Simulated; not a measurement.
System: AlN, space group P6_3mc (No. 186).

Input file:
```
crystal:
  lattice:
    - [3.0650315577, 0.0, 0.0]
    - [-1.5325157789, 2.6543951924, 0.0]
    - [0.0, 0.0, 4.8885278708]
  atoms:
    - { symbol: Al, position: [0.3333333333, 0.6666666667, 0.0009930748] }
    - { symbol: Al, position: [0.6666666667, 0.3333333333, 0.5009930748] }
    - { symbol: "N", position: [0.3333333333, 0.6666666667, 0.3840069252] }
    - { symbol: "N", position: [0.6666666667, 0.3333333333, 0.8840069252] }
basis:
  ecutwfc: 420
kpoints:
  mp_grid: { grid: [12, 12, 6] }
hamiltonian:
  xc: pbe
scf:
  occupations: { method: fixed }
output:
  eigenvalues: true
phonons:
  method: dfpt
  dielectric: true
  rigid_motions: translations
  eigenvectors: true
```

Launched with:
```bash
dft run input.yaml --threads 1 --pin off --max-ram 3072MiB --backend cpu --events-out ev --progress --plain --runs-dir out
```

How it was computed, with an electronic-structure code: optical phonons of an insulator on the approach to the zone centre along x, y and z with the field of polar modes, imaginary frequencies are negative; plane waves with PAW datasets. Level: PBE, no spin polarisation.

| setting | value |
| --- | --- |
| wave cutoff | 420 eV |
| k mesh | 12×12×6 |
| occupations | fixed |
| pressure | 15 GPa |

Describe the result: the polar optical modes, transverse and longitudinal, for each direction of approach to the zone centre.

Along x the polar lines lie at 650.3, 715.3, 950.4 cm⁻¹; along y the polar lines lie at 650.3, 715.3, 950.4 cm⁻¹; along z the polar lines lie at 715.3, 920.0 cm⁻¹ (lines above 2 % of the strongest).

| at | frequency (cm⁻¹) | degeneracy | dipole strength ((D/Å)²/amu) |
| --- | --- | --- | --- |
| x | 236.1 | 2 | 0 |
| x | 568.3 | 1 | 0 |
| x | 650.3 | 1 | 36.2 |
| x | 709.3 | 2 | 0 |
| x | 715.3 | 1 | 31.8 |
| x | 760.3 | 1 | 0 |
| x | 950.4 | 1 | 31.8 |
| y | 236.1 | 2 | 0 |
| y | 568.3 | 1 | 0 |
| y | 650.3 | 1 | 36.2 |
| y | 709.3 | 2 | 0 |
| y | 715.3 | 1 | 31.8 |
| y | 760.3 | 1 | 0 |
| y | 950.4 | 1 | 31.8 |
| z | 236.1 | 2 | 0 |
| z | 568.3 | 1 | 0 |
| z | 709.3 | 2 | 0 |
| z | 715.3 | 2 | 63.5 |
| z | 760.3 | 1 | 0 |
| z | 920.0 | 1 | 36.2 |

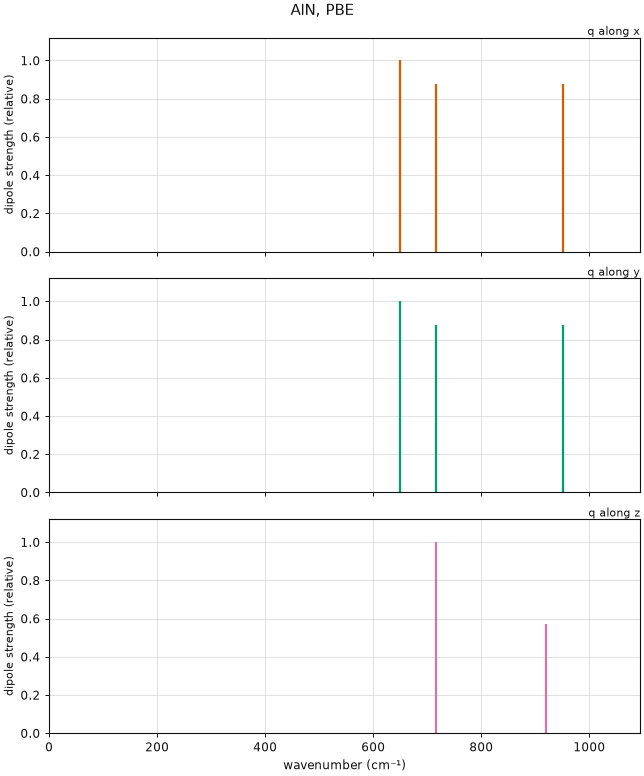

Each panel is scaled to its strongest line.

The PBE phonon run behind this needed 2 min on one thread of Intel Xeon Platinum 8259CL (Skylake/Cascade Lake), with a peak memory of 0.81 GiB. The host was shared, and the program was a development build.
